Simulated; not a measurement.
## Single-point calculation of Ga$_{6}$HN$_{6}$ (part 2 of 2)

Ga$_{6}$HN$_{6}$ (slab, 26 atoms in the cell); DFT PBE+D3(BJ), scalar-relativistic, plane waves, PAW, no spin polarisation; cutoff 420 eV, 3×3×1 k-mesh, Gaussian smearing of 0.05 eV. The structure derives from an entry of the Crystallography Open Database. It belongs to a series of runs on one base structure; here: the whole at its places in the relaxed adsorbed structure.

### Output, continued
```
  k-point 2: bands = ["-16.0674", "-15.8054", "-15.8001", "-15.6615", "-15.4991", "-15.3927", "-15.2768", "-15.2207", "-15.1531", "-15.1095", "-14.5781", "-14.5399", "-14.2604", "-14.2528", "-14.2448", "-14.2184", "-14.1800", "-14.1348", "-14.1219", "-14.1185", "-14.1149", "-14.0971", "-14.0761", "-14.0593", "-13.9939", "-13.9763", "-13.9024", "-13.8893", "-13.8811", "-13.8285", "-13.8042", "-13.7821", "-13.7761", "-13.7690", "-13.7475", "-13.7327", "-13.7083", "-13.6896", "-13.6850", "-13.6387", "-13.6370", "-13.6202", "-13.6175", "-13.5883", "-13.5873", "-13.5594", "-13.5551", "-13.4437", "-13.4141", "-13.3375", "-13.3352", "-13.2994", "-13.2316", "-13.2271", "-13.1815", "-13.1791", "-13.1707", "-13.0786", "-13.0608", "-13.0356", "-13.0154", "-12.9952", "-12.9727", "-12.7056", "-12.3433", "-11.9734", "-11.9349", "-11.6707", "-11.5468", "-11.4238", "-11.2289", "-11.1751", "-6.8625", "-6.5081", "-6.2795", "-6.1234", "-6.0870", "-5.9139", "-5.8011", "-5.3321", "-5.1377", "-4.8549", "-4.6664", "-4.5761", "-4.5532", "-4.1184", "-4.0399", "-3.8710", "-3.6676", "-3.4707", "-3.2717", "-3.1137", "-2.9426", "-2.7496", "-2.5384", "-2.2085", "-2.0118", "-1.9785", "-1.8682", "-1.6176", "-1.5144", "-1.2880", "-1.2369", "-0.8754", "-0.8323", "-0.6445", "-0.4889", "-0.2540", "-0.0949", "1.4765", "1.8999", "2.6001", "3.2494", "4.1145", "4.5963", "4.9470", "5.1222", "5.1947", "5.3185", "5.5795", "5.6488", "5.8835", "5.8954", "5.9983", "6.0679", "6.2818", "6.4362", "6.4882", "6.5630", "6.6895", "6.8564", "6.8714", "7.1045", "7.2757", "7.3490"]
  k-point 4: bands = ["-15.9148", "-15.7358", "-15.7154", "-15.6032", "-15.4681", "-15.3717", "-15.2906", "-15.2022", "-15.1316", "-15.0857", "-14.5191", "-14.4969", "-14.2571", "-14.2504", "-14.2450", "-14.2189", "-14.1903", "-14.1374", "-14.1278", "-14.1250", "-14.1142", "-14.1026", "-14.0745", "-14.0597", "-13.9879", "-13.9715", "-13.8903", "-13.8776", "-13.8738", "-13.8398", "-13.8028", "-13.7919", "-13.7817", "-13.7578", "-13.7353", "-13.7329", "-13.7183", "-13.7013", "-13.6830", "-13.6491", "-13.6454", "-13.6164", "-13.6118", "-13.6002", "-13.5837", "-13.5168", "-13.5005", "-13.3940", "-13.3823", "-13.3435", "-13.3211", "-13.2613", "-13.2276", "-13.2241", "-13.1855", "-13.1830", "-13.1495", "-13.0521", "-13.0284", "-13.0142", "-13.0021", "-12.9547", "-12.9196", "-12.6535", "-12.5834", "-12.3533", "-12.2024", "-12.0607", "-11.9765", "-11.6145", "-11.5657", "-11.3247", "-6.7411", "-6.3601", "-6.2536", "-6.1557", "-5.8656", "-5.7192", "-5.6735", "-5.5387", "-5.3826", "-5.1130", "-4.7819", "-4.3170", "-4.1060", "-3.5273", "-3.4550", "-3.4142", "-3.3577", "-3.0609", "-2.8801", "-2.7870", "-2.6236", "-2.5873", "-2.5663", "-2.2856", "-2.2119", "-1.8918", "-1.7311", "-1.6456", "-1.4961", "-1.4881", "-1.4356", "-1.2619", "-0.9291", "-0.6928", "-0.5452", "-0.1243", "-0.1194", "1.7277", "1.8991", "2.9140", "3.3621", "4.2975", "4.3862", "4.8600", "4.9334", "5.1601", "5.3116", "5.4897", "5.5991", "5.7351", "5.8926", "6.0893", "6.2258", "6.3609", "6.4611", "6.6076", "6.7029", "6.8179", "6.9752", "7.0310", "7.1152", "7.2321", "7.3384"]
```

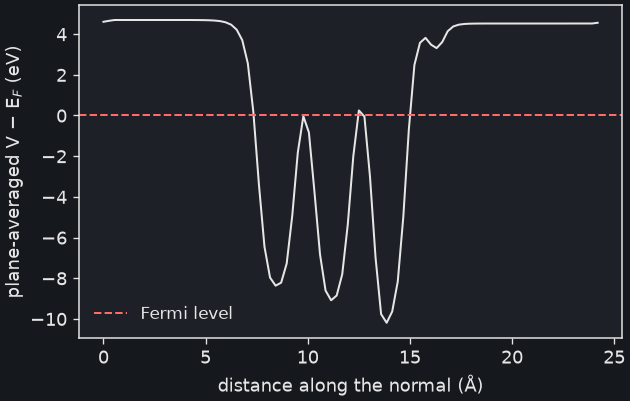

Figure 1. Plane average of the electrostatic potential energy of an electron across the cell, from the Fermi level. The vacuum level lies 4.52 eV above the Fermi level on the upper side and 4.70 eV on the lower.

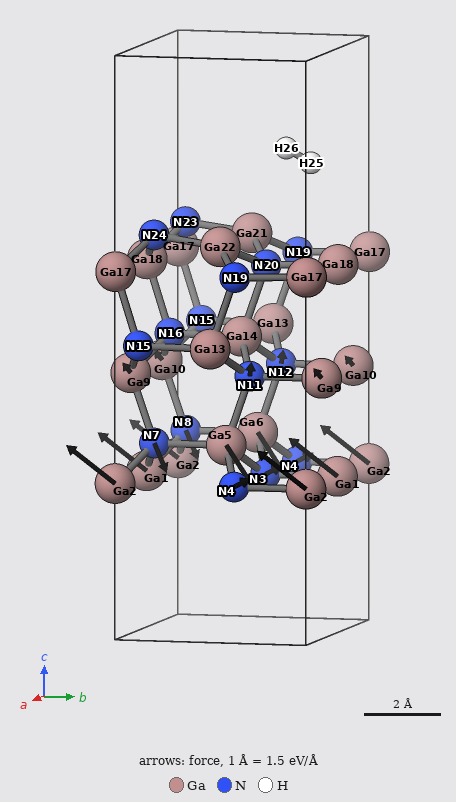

Figure 2. Forces on the atoms as black arrows (ball-and-stick view of the cell of the calculation, with the vacuum cut short, seen slightly off an axis; atoms are numbered from 1 in the order of the input); the smallest are left out. The largest act on Ga1, Ga2 (2.49 eV/Å); Ga5, Ga6 (1.96 eV/Å); N7, N8 (1.29 eV/Å); N3, N4 (0.77 eV/Å). The geometry is not a stationary point of this energy.

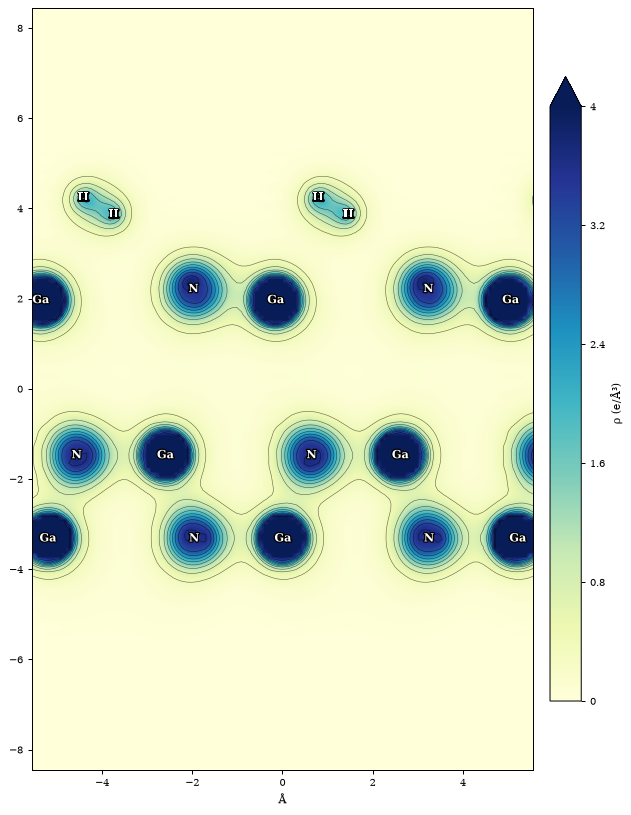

Figure 3. Valence charge density (pseudo) on the (100) plane of the calculation cell, a cut from vacuum to vacuum. Atoms in the plane: Ga, N and H. H–H (0.77 Å): ρ is about 1.7 e/Å³ halfway. Ga–N (1.83 Å): the density is about 0.97 e/Å³ at the midpoint. Ga–N (1.95 Å): ρ at the midpoint is about 0.72 e/Å³. The density dies away to nearly zero in the vacuum. In a PAW calculation such maps are meaningful between the atoms, not at the nuclei.

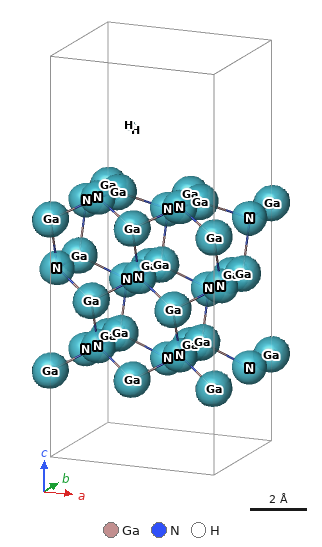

Figure 4. Isosurface of the valence pseudo-density at 1.5 e/Å³ (cyan), seen slightly off an axis. Sticks mark near contacts. At this value the density breaks into separate islands; it holds about 60 % of the electrons treated as valence (semicore included). It is pinched off along the Ga–N (1.83 Å), Ga–N (1.90 Å) and Ga–N (1.94 Å) contacts. On the grid the lowest density along these lines, outside the cores, is 1.7 e/Å³ (H–H, 0.77 Å), 0.94 e/Å³ (Ga–N, 1.83 Å), 0.79 e/Å³ (Ga–N, 1.90 Å) and 0.74 e/Å³ (Ga–N, 1.94 Å).

The run was set up as follows.

### Input
```yaml
crystal:
  lattice:
    - [6.3931260417, 0.0, 0.0]
    - [0.0, 5.2085710379, 0.0]
    - [0.0, 0.0, 24.459377822]
  atoms:
    - { symbol: Ga, position: [0.5, 0.000811033, 0.3270729148] }
    - { symbol: Ga, position: [0.0, 0.000811033, 0.3270729148] }
    - { symbol: "N", position: [0.5, 0.624188967, 0.3270729148] }
    - { symbol: "N", position: [0.0, 0.624188967, 0.3270729148] }
    - { symbol: Ga, position: [0.75, 0.500811033, 0.364799478] }
    - { symbol: Ga, position: [0.25, 0.500811033, 0.364799478] }
    - { symbol: "N", position: [0.75, 0.124188967, 0.364799478] }
    - { symbol: "N", position: [0.25, 0.124188967, 0.364799478] }
    - { symbol: Ga, position: [0.75, 0.000811033, 0.4402526041] }
    - { symbol: Ga, position: [0.25, 0.000811033, 0.4402526041] }
    - { symbol: "N", position: [0.75, 0.624188967, 0.4402526041] }
    - { symbol: "N", position: [0.25, 0.624188967, 0.4402526041] }
    - { symbol: Ga, position: [0.0001617072, 0.4988470627, 0.4758050143] }
    - { symbol: Ga, position: [0.4998231232, 0.498851709, 0.4758092501] }
    - { symbol: "N", position: [0.0001130609, 0.1231793994, 0.477000115] }
    - { symbol: "N", position: [0.4998637022, 0.1231681593, 0.4770073798] }
    - { symbol: Ga, position: [0.0001261549, 0.0040498086, 0.5566731927] }
    - { symbol: Ga, position: [0.4997279482, 0.0040268529, 0.5566767232] }
    - { symbol: "N", position: [0.0004235042, 0.6282793502, 0.5541181765] }
    - { symbol: "N", position: [0.4994938275, 0.6282600213, 0.5541126857] }
    - { symbol: Ga, position: [0.2499514155, 0.4703478235, 0.5808254263] }
    - { symbol: Ga, position: [0.749967777, 0.4694113553, 0.5794812962] }
    - { symbol: "N", position: [0.2499106604, 0.1216936862, 0.5908538216] }
    - { symbol: "N", position: [0.7499272157, 0.1223694112, 0.5902584545] }
    - { symbol: H, position: [0.2514069461, 0.7794119207, 0.658575659] }
    - { symbol: H, position: [0.2525275281, 0.6508386037, 0.6738762394] }
basis:
  ecutwfc: 420
kpoints:
  mp_grid: { grid: [3, 3, 1] }
hamiltonian:
  xc: pbe
  dispersion: d3bj
scf:
  occupations: { method: gaussian, width: 0.05 }
output:
  forces: true
  eigenvalues: true
  write_density: true
  volumetric_format: npy
efield:
  axis: 3
  dipole_correction: true
  ramp_width: 0.04
```

Run as:
```bash
dft run input.yaml --threads 4 --pin off --max-ram 10240MiB --backend cpu --events-out ev --progress --plain --runs-dir out
```

### Results in brief

| quantity | value |
| --- | --- |
| outcome | converged |
| electrons treated | 218 |
| free energy | −50043.8450 eV |
| vacuum level above the Fermi level, top face | 4.52 eV |
| vacuum level above the Fermi level, bottom face | 4.70 eV |
| Fermi energy | 0.508 eV |
| gap on the k-point mesh | 0.76 eV |
| vacuum level above the Fermi level (upper face) | 4.52 eV |
| largest force (length of the vector) | 2.491 eV/Å |
| hardware | 4 threads of Intel Xeon @ 2.50GHz (Skylake/Cascade Lake), 192 GiB of memory available, shared host |
| wall time | 33 s (CPU time 2 min) |
| peak memory | 2.3 GiB |
